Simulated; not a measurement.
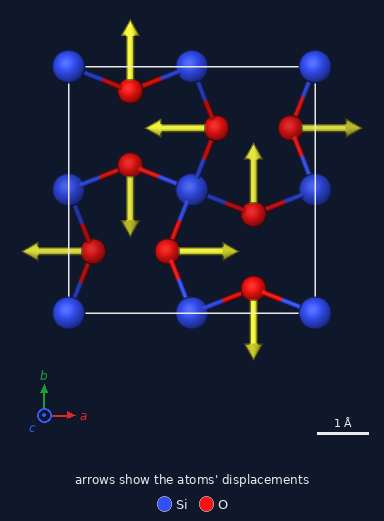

One vibrational mode of a crystal of SiO₂ at the zone centre. Displacements are drawn as yellow arrows; their common scale and sign are arbitrary. A ball-and-stick model of the conventional cell (2 times the calculation's cell), seen along the c axis. Lengths and directions refer to the drawn axes.

Method: DFT LDA, scalar-relativistic, plane waves, PAW.

Input
```yaml
crystal:
  lattice:
    - [-2.4644182068, 2.4644182068, 3.6415880013]
    - [2.4644182068, -2.4644182068, 3.6415880013]
    - [2.4644182068, 2.4644182068, -3.6415880013]
  atoms:
    - { symbol: Si, position: [0.0, 0.0, 0.0] }
    - { symbol: Si, position: [0.75, 0.25, 0.5] }
    - { symbol: O, position: [0.9738761264, 0.625, 0.8488761264] }
    - { symbol: O, position: [0.375, 0.2238761264, 0.3488761264] }
    - { symbol: O, position: [0.7761238736, 0.125, 0.1511238736] }
    - { symbol: O, position: [0.875, 0.0261238736, 0.6511238736] }
basis:
  ecutwfc: 420
kpoints:
  mp_grid: { grid: [6, 6, 6] }
hamiltonian:
  xc: lda
scf:
  occupations: { method: fixed }
output:
  eigenvalues: true
phonons:
  method: dfpt
  dielectric: true
  rigid_motions: translations
  eigenvectors: true
```

Launched with:
```bash
dft run input.yaml --threads 2 --pin off --max-ram 7168MiB --backend cpu --events-out ev --progress --plain --runs-dir out
```

Frequencies are those without the non-analytic (LO–TO) term.

### What mode is this, and where does it lie in the spectrum?

This is the A₁ mode at 332 cm⁻¹, optical level 2 of 11, counted from below, Raman-active by symmetry. The Si atoms stay at rest; atoms of one kind move against one another, with no net shift of their sublattice; it mainly bends the O–Si bonds.

Run time: the LDA phonon run behind this took 79 s (wall time) on 2 threads of AMD EPYC 7B13 (Zen 3), with a peak memory of 1.1 GiB. The host was shared, so the time is rough. The program was a development build.
